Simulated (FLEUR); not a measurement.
# Energy of As along an even scaling of the cell

System: As (R-3m, 2 atoms in the cell).
Method: Kohn-Sham DFT of a periodic cell, PBEsol, all-electron, no spin polarisation (FLEUR MaX-R8.1 (later development tree)).

The 5 runs differ only in the geometry, by an even scaling of the cell at fixed fractional positions. The structure derives from an entry of the Crystallography Open Database.

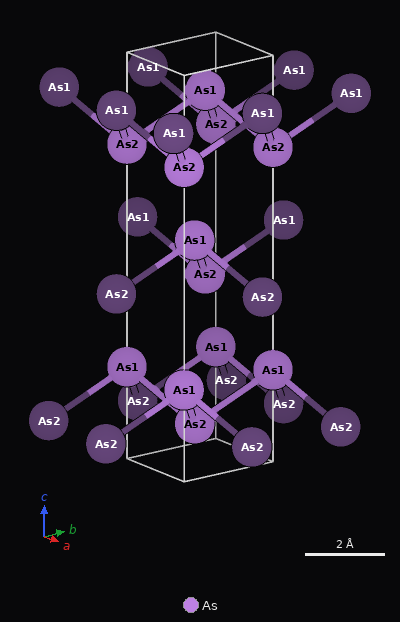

Figure 1. The structure of run 3 (ball-and-stick view of the cell 3 times as large as that of the calculation, set on its symmetry axes, seen slightly off an axis; neighbours outside the cell are drawn fainter; atoms are numbered from 1 in the order of the input).

**Input of run 3**
```
<?xml version="1.0" encoding="UTF-8" standalone="no"?>
<fleurInput fleurInputVersion="0.39">
   <comment>
      As                                                                                                  
   </comment>
   <calculationSetup>
      <cutoffs Kmax="4.6" Gmax="14.3" GmaxXC="14.3" numbands="0"/>
      <scfLoop itmax="60" minDistance="0.00001" maxIterBroyd="15" imix="Anderson" alpha="0.05" precondParam="0.0" spinf="2.0" sdNocoIR="T"/>
      <coreElectrons ctail="T" frcor="F" kcrel="0" coretail_lmax="0"/>
      <xcFunctional name="PBEs" relativisticCorrections="F"/>
      <magnetism jspins="1"/>
      <soc l_soc="F" theta="0.0" phi="0.0" spav="F"/>
      <expertModes spex="0" secvar="F"/>
      <geometryOptimization l_f="F" forcealpha="1.0" forcemix="BFGS" epsdisp="0.00001" epsforce="0.00001"/>
      <ldaU l_linMix="F" mixParam="0.05" spinf="1.0"/>
   </calculationSetup>
   <cell>
      <bzIntegration valenceElectrons="42.0" mode="hist" fermiSmearingEnergy="0.00183747">
         <kPointListSelection listName="default-1"/>
         <!-- k-points included here -->
         <xi:include xmlns:xi="http://www.w3.org/2001/XInclude" href="kpts.xml"> </xi:include>
      </bzIntegration>
      <!-- symmetry operations included here -->
      <xi:include xmlns:xi="http://www.w3.org/2001/XInclude" href="sym.xml"> </xi:include>
      <bulkLattice scale="1.0000000000">
         <bravaisMatrix>
            <row-1>    3.5541910345400498     2.0520131504382508     6.6406147544706311</row-1>
            <row-2>   -3.5541910345400498     2.0520131504382508     6.6406147544706311</row-2>
            <row-3>    0.0000000000000000    -4.1040263010654741     6.6406147544706311</row-3>
         </bravaisMatrix>
      </bulkLattice>
   </cell>
   <atomSpecies>
      <species name="Arsenic (As)" element="As" atomicNumber="33">
         <mtSphere radius="2.13" gridPoints="725" logIncrement="0.017"/>
         <atomicCutoffs lmax="9" lnonsphr="7"/>
         <electronConfig flipSpins="F">
            <coreConfig>(1s1/2) (2s1/2) (2p1/2) (2p3/2) (3s1/2)</coreConfig>
            <valenceConfig>(3p1/2) (3p3/2) (4s1/2) (3d3/2) (3d5/2) (4p1/2) (4p3/2)</valenceConfig>
            <stateOccupation state="(4p1/2)" spinUp="0.500000" spinDown="0.500000"/>
            <stateOccupation state="(4p3/2)" spinUp="1.000000" spinDown="1.000000"/>
         </electronConfig>
         <energyParameters s="4" p="4" d="3" f="4"/>
         <lo type="SCLO" l="1" n="3" eDeriv="0"/>
         <lo type="SCLO" l="1" n="3" eDeriv="1"/>
         <lo type="HELO" l="2" n="4" eDeriv="0"/>
         <lo type="HELO" l="2" n="4" eDeriv="1"/>
         <lo type="SCLO" l="0" n="4" eDeriv="2"/>
         <lo type="SCLO" l="3" n="4" eDeriv="2"/>
      </species>
   </atomSpecies>
   <atomGroups>
      <atomGroup species="Arsenic (As)">
         <relPos label="                   1">.2260000000 .2260000000 .2260000000</relPos>
         <relPos label="                   2">-.2260000000 -.2260000000 -.2260000000</relPos>
         <force calculate="T" relaxXYZ="TTT"/>
      </atomGroup>
   </atomGroups>
   <output dos="F" band="F" slice="F">
      <checks vchk="F" cdinf="F"/>
      <bandDOS minEnergy="-.5*Htr" maxEnergy="0.5*Htr" sigma="0.015" storeEVData="T"/>
      <vacuumDOS vacdos="F" integ="F" star="F" nstars="0" locx1="0.0" locy1="0.0" locx2="0.0" locy2="0.0" nstm="0" tworkf="0.0"/>
      <unfoldingBand unfoldBand="F" supercellX="1" supercellY="1" supercellZ="1"/>
      <plotting iplot="0" polar="F">
         <plot TwoD="T" vec1="  1.0  0.0  0.0" vec2="  0.0  1.0  0.0" vec3="  0.0  0.0  1.0" zero="  0.0  0.0  0.0" file="plot"/>
      </plotting>
      <chargeDensitySlicing numkpt="0" minEigenval="0.0" maxEigenval="0.0" nnne="0" pallst="F"/>
      <specialOutput eonly="F"/>
      <moessbauerParams electricFieldGradient="T" isomerShift="T" coreHyperfine="T" valenceHyperfine="T"/>
      <magneticCircularDichroism mcd="F" energyLo="-10.0" energyUp="0.0"/>
   </output>
  <!-- We include the file relax.xml here to enable relaxations (see documentation) -->
  <xi:include xmlns:xi="http://www.w3.org/2001/XInclude" href="relax.xml"> <xi:fallback/> </xi:include>
</fleurInput>
```

Command:
```bash
inpgen -f crystal.txt -profile fastHighL; fleur_MPI
```

Lattice vectors (Å) and fractional positions of run 3:
```
   1.880797    1.085879    3.514062
  -1.880797    1.085879    3.514062
   0.000000   -2.171757    3.514062
As  0.226000  0.226000  0.226000
As  0.774000  0.774000  0.774000
```

Run 2 has the same physical settings and fractional positions; its lattice vectors (Å) are:
```
   1.855378    1.071203    3.466569
  -1.855378    1.071203    3.466569
   0.000000   -2.142406    3.466569
```

**Results, with one run withheld**

| run | volume per atom (Å³) | free energy per atom, from the lowest run given (meV) |
| --- | --- | --- |
| 1 | 20.239 | 23.17 |
| 2 | 20.669 | ? |
| 3 | 21.530 | 0.00 |
| 4 | 22.392 | 6.35 |
| 5 | 22.822 | 14.81 |

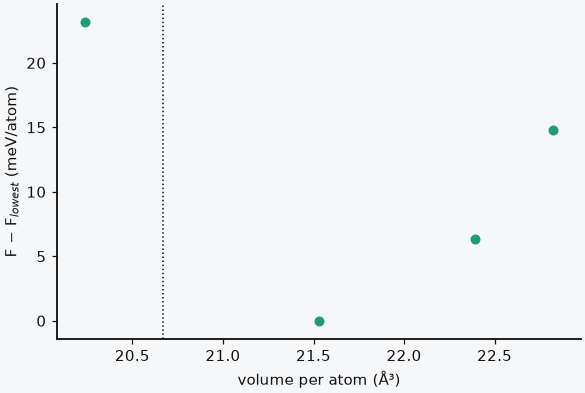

Figure 2. Free energy per atom of the runs given; the dotted line marks run 2.

Fit the runs given and predict run 2.

A quadratic polynomial in V^(−2/3) (the Birch–Murnaghan form), fitted to the 4 runs given, misses them by at most 0.02 meV per atom. With x = V^(−2/3) − 0.12851 Å⁻², it reads F = 0.041093 − 539.86 x + 7.0133e+05 x² (meV per atom). At run 2 it gives 10.50 meV per atom, and the run itself gives 10.47. The fit has its minimum at 21.610 Å³ per atom, where V d²F/dV² gives 76.8 GPa. Cell shape and fractional positions are held, so this is the stiffness under even scaling; the relaxed bulk modulus wasn't computed.

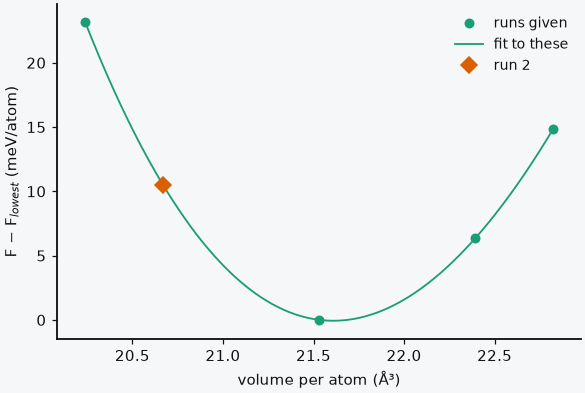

Figure 3. The fit and the withheld run.

**Output (run 2)**
```
Welcome to FLEUR        (www.flapw.de)
      MaX-Release 8.1          (www.max-centre.eu)

 ========== k-point set info ==========
 Selected k-point list: default-1
 k-point list type: mesh
 9 x 9 x 9
 Number of k points: 85

 ------------Calculation Setup---------------------------
 Number of MPI-tasks      :            1
 Number of PE/node        :            1
 Number of OMP-threads    :            1
 Most efficient MPI parallelization for:
           1           5          17          85
 Additional eigenvalue parallelization possible
 Number of basis functions:          555
 Approximate size of matrices (H+S) per k-point:         0.005 GB
 --------------------------------------------------------

 Iteration:     1   Distance:       5.37870351 me/bohr^3

 Iteration:     2   Distance:       5.05797206 me/bohr^3

 Iteration:     3   Distance:       1.46503822 me/bohr^3

 Iteration:     4   Distance:       0.22589410 me/bohr^3

 Iteration:     5   Distance:       0.16490517 me/bohr^3

 Iteration:     6   Distance:       0.05539274 me/bohr^3

 Iteration:     7   Distance:       0.02295116 me/bohr^3

 Iteration:     8   Distance:       0.00966840 me/bohr^3

 Iteration:     9   Distance:       0.00075471 me/bohr^3

 Iteration:    10   Distance:       0.00068593 me/bohr^3

 Iteration:    11   Distance:       0.00010903 me/bohr^3

 Iteration:    12   Distance:       0.00001728 me/bohr^3

 Iteration:    13   Distance:       0.00000492 me/bohr^3

 ********************************************************************
 Run finished successfully
 Stop message:
   all done
 ********************************************************************
```

Time and hardware: 5 timed runs behind this (PBEsol equation of state; inputs of 2 atoms) took 70 to 81 s of wall time each (median 72 s), on one thread of Arm Neoverse V2. The hosts were shared with other jobs.
